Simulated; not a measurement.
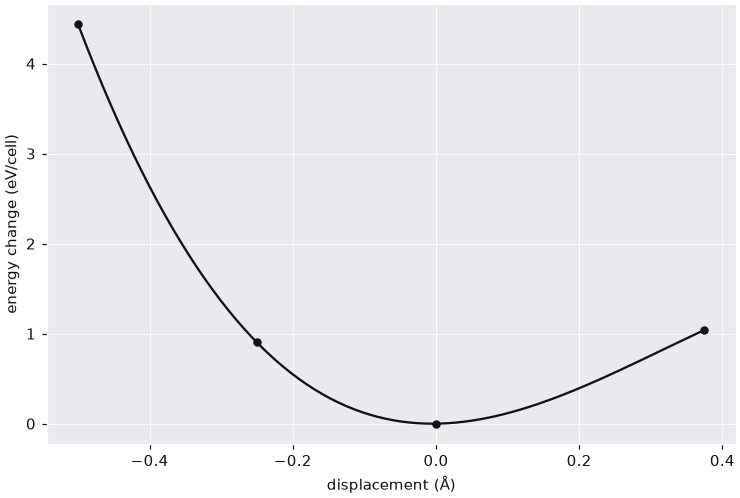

Method: all atoms of one element of a crystal moved along a line, all else fixed, by plane-wave density functional theory with PAW datasets, free energies less that of the undisturbed cell; scalar-relativistic. Level: LDA, no spin polarisation.

| setting | value |
| --- | --- |
| wave cutoff | 420 eV |
| k mesh | 12×12×6 |
| occupations | Gaussian |
| smearing width | 0.03 eV |
| k shift | (0, 0, 0) (mesh steps) |
| start | as given |
| moved element | Si |
| direction | (0, 0, 1) (Cartesian unit vector) |

The given structure:
```
CELL_PARAMETERS angstrom
3.90445 0.00000 0.00000
-1.95223 3.38135 0.00000
0.00000 0.00000 6.45078
ATOMIC_POSITIONS crystal
Si 0.66667 0.33333 0.87461
Si 0.33333 0.66667 0.37461
Ge 0.66667 0.33333 0.50039
Ge 0.33333 0.66667 0.00039
```

**Figure.** Energy change against displacement for SiGe, space group P6_3mc (No. 186).

The energy rises on both sides of the starting structure, which is therefore the lowest of these points. The energy change is 4.44 eV/cell at displacement −0.500 Å and 1.04 eV/cell at 0.375 Å; the lowest computed point is at displacement 0.000 Å (0.00 eV/cell).

Note: gap closes along the scan on a mesh chosen for the insulator; narrow smearing for a metal; reference crystal is not relaxed.

Time and hardware: 4 of the runs behind this (LDA single point; inputs of 4 atoms) took 24 to 33 s of wall time each, on one thread (processor not recorded). Launch command: `dft run input.yaml --threads 1 --pin off --max-ram 1228MiB --backend cpu --events-out ev --progress --plain --runs-dir out`. The program was a development build.
